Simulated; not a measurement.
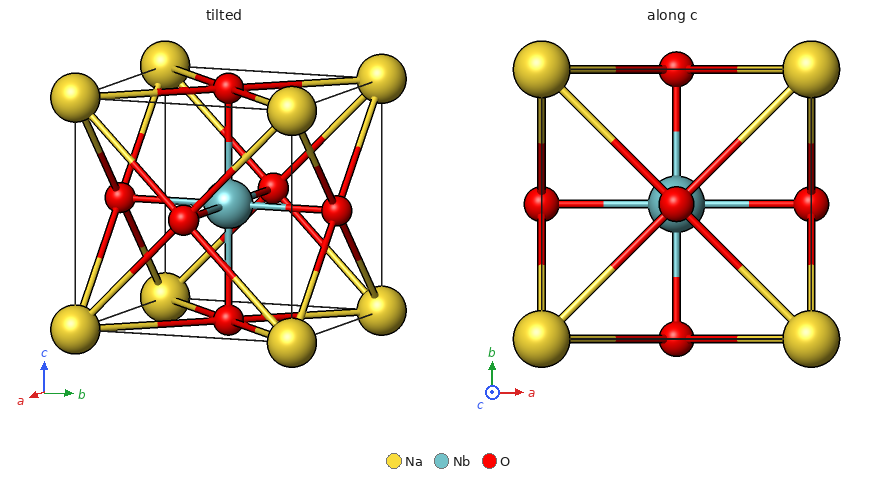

Shown here is a ball-and-stick view of the crystal, taken slightly off an axis and along the c axis. The edges of the conventional unit cell are marked. Cell: a = 3.95 Å, b = 3.95 Å, c = 3.95 Å, α = 90.00°, β = 90.00°, γ = 90.00°.

This is a structure as deposited in the Crystallography Open Database, scaled to 105.0 % of the listed volume, not relaxed. It was the input of a calculation with the program.

Q: State composition, symmetry and coordination.

A: Composition: NaNbO₃. It belongs to space group Pm-3m (No. 221) and has a primitive cubic lattice. Type of structure: cubic perovskite. Cell content 1 Na, 1 Nb, 3 O; Z = 1. Each Na is bonded to twelve O in a cuboctahedral arrangement at about 2.8 Å. The coordination shell of Nb holds six O in an octahedral arrangement at about 2.0 Å. Each O has four Na and two Nb in a distorted octahedral arrangement (about 2.8 Å to Na, 2.0 Å to Nb). The bonds build a three-dimensional framework.

Level of theory and settings: unnamed code, DFT, PAW plane waves, PBE, a kinetic-energy cutoff of 420 eV, k-points about 0.23 Å⁻¹ apart, Gaussian smearing of 0.21 eV, no spin polarisation.

Q: Does it come out as a metal, or with a gap?

A: A semiconductor at this level, with a gap of 1.69 eV on the k-mesh.

Q: Give the Bader charge of each element.

A: Na +0.90 e; Nb +2.79 e; O -1.23 e.

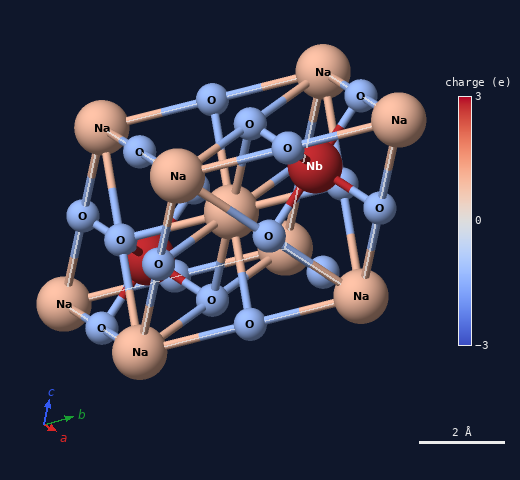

The atoms coloured by those charges. The run's cell of 10 atoms is drawn, so axes and origin can differ from the first picture.

Q: Is the structure relaxed at this level of theory?

A: No. All forces vanish to within 0.01 eV/Å. The pressure is 3.2 GPa, so the cell would expand.

The run behind this (10 atoms in its input) took 72 s of wall time on one thread (processor not recorded). The program was a development build.
